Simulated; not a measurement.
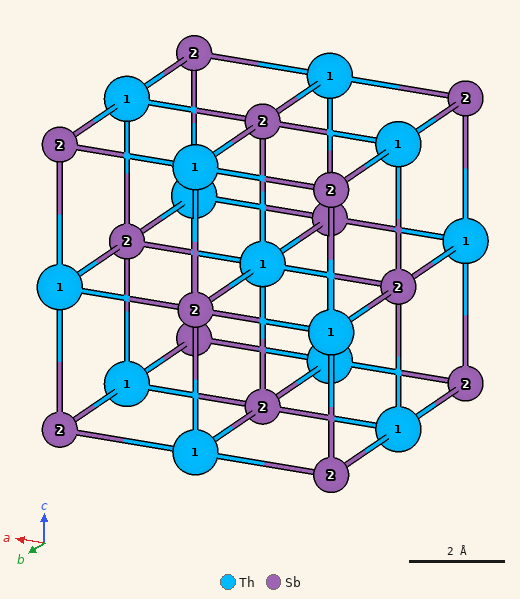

Reference structure: crystalline ThSb (set up in Fm-3m). A ball-and-stick model of the conventional cell (4 times the calculation's cell), seen from a free direction. Lengths and directions refer to the drawn axes.

All numbers below come from DFT, PBE, PAW with the program's default frozen-core files, scalar-relativistic. (plane-wave cutoff 420 eV; k-point mesh 10 × 10 × 10; occupations fermi dirac; smearing width 0.03 eV; no spin polarisation)

The variant: All lengths are scaled by +1.3 % (volume +4.0 %), the atoms keeping their fractional coordinates. No relaxation follows.

Input
```yaml
crystal:
  lattice:
    - [0.0, 3.2311471604, 3.2311471604]
    - [3.2311471604, 0.0, 3.2311471604]
    - [3.2311471604, 3.2311471604, 0.0]
  atoms:
    - { symbol: Th, position: [0.5, 0.5, 0.5] }
    - { symbol: Sb, position: [0.0, 0.0, 0.0] }
kpoints:
  mp_grid: { grid: [10, 10, 10] }
scf:
  occupations: { method: fermi_dirac, width: 0.03 }
hamiltonian:
  xc: pbe
  pseudopotentials: { kind: paw }
output:
  forces: true
  stress: true
  eigenvalues: true
  efg: { contact_densities: true }
```

What is the effect?

Answer. Energy change: +14.4 meV per atom. The pressure goes from −0.3 to −3.1 GPa. All forces vanish by symmetry. Near-neighbour distances before and after: Sb–Th 3.189 → 3.231 Å. The space group stays Fm-3m (No. 225).

Of two timed runs behind this (inputs of 2 atoms), the shorter needed 5.8 s of wall time and the longer 7.1 s, on one thread (processor not recorded). The program was a development build.
